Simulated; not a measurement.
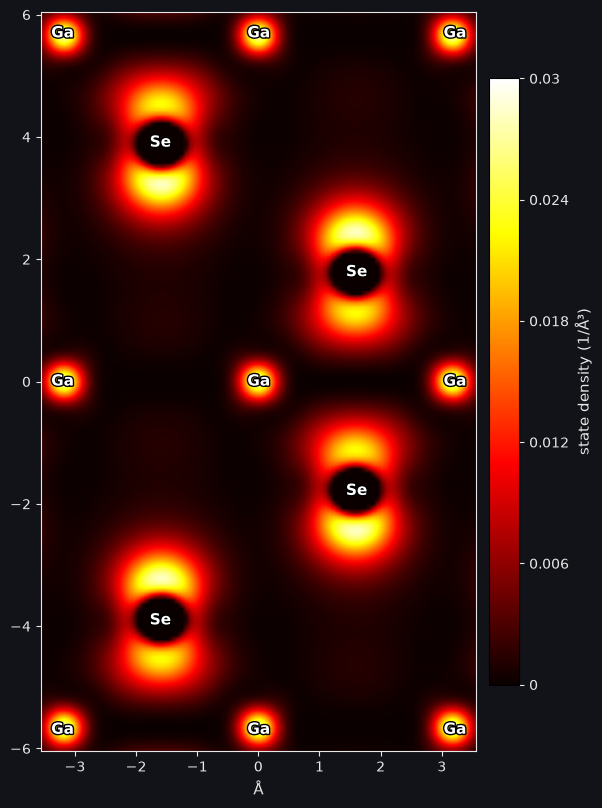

The picture shows: TlGaSe2. Density of the Kohn–Sham states from −0.6 to 0.0 eV about the valence-band maximum (the top of the valence band), scaled to one electron a cell: a map on the (110) plane of the conventional cell.

Space group I4/mcm; not relaxed (largest force 0.5 eV/Å); the calculation finds a residual pressure of about 2 GPa at this fixed cell. Spin-orbit coupling, left out here, splits and shifts the levels of such heavy elements, by tenths of an eV up to several eV.

These are results of an electronic-structure code, DFT r2SCAN, scalar-relativistic, plane waves, PAW, not measurements.

Core electrons are frozen (PAW), so the fields are smoothed inside the atomic spheres.

Input

```
crystal:
  lattice:
    - [0.0, 0.0, 6.417]
    - [-4.0265, 4.0265, 3.2085]
    - [-4.0265, -4.0265, 3.2085]
  atoms:
    - { symbol: Tl, position: [0.25, 0.0, 0.0] }
    - { symbol: Tl, position: [0.75, 0.0, 0.0] }
    - { symbol: Ga, position: [0.25, 0.5, 0.5] }
    - { symbol: Ga, position: [0.75, 0.5, 0.5] }
    - { symbol: Se, position: [0.157, 0.5, 0.186] }
    - { symbol: Se, position: [0.343, 0.814, 0.5] }
    - { symbol: Se, position: [0.843, 0.5, 0.814] }
    - { symbol: Se, position: [0.657, 0.186, 0.5] }
basis:
  ecutwfc: 500
  fft_grid_basis: typed
kpoints:
  mp_grid: { grid: [6, 6, 6] }
hamiltonian:
  xc: r2scan
  pseudopotentials: { kind: paw }
scf:
  occupations: { method: gaussian, width: 0.05 }
  n_extra_bands: 8
output:
  forces: true
  stress: false
  eigenvalues: true
  bader: false
  write_density: false
  volumetric_format: npy
  band_densities:
    - { e_range: [-1.01, -0.4] }
    - { e_range: [0.4, 1.01] }
    - { e_range: [-7.31, -4.99] }
    - { e_range: [-4.99, -2.7] }
    - { e_range: [-7.32, -0.38] }
    - { e_range: [-12.14, -11.21] }
    - { e_range: [-14.4, -12.54] }
  dos:
    e_range: [-30, 8]
    de: 0.02
    method: { smearing: { sigma: 0.03, scheme: gaussian } }
    projected: { site_lists: { Ga: [Ga], Se: [Se], Tl: [Tl] } }
checkpoint:
  read: start.run
  write: ck
  compress: false
  write_wavefunctions: false
  write_every: 100000
```

Command:

```sh
dft run input.yaml --threads 2 --pin off --max-ram 4096MiB --backend cpu --events-out ev --progress --plain --runs-dir out
```

The picture shows the conventional cell (a = 8.05 Å, b = 8.05 Å, c = 6.42 Å, α = 90.00°, β = 90.00°, γ = 90.00°).

Q: What is the character of these states?

A: Löwdin projections on the PAW files' atomic orbitals give Se 4p (85 %) and Tl 6s (15 %).
In space (atomic cells sized by Bader volumes) the density divides as Se about 80 %, Tl about 15 % and Ga little.

Cost of the run: 49 s on 2 threads of Arm Neoverse N1, on a shared host, peak memory 1.1 GiB.
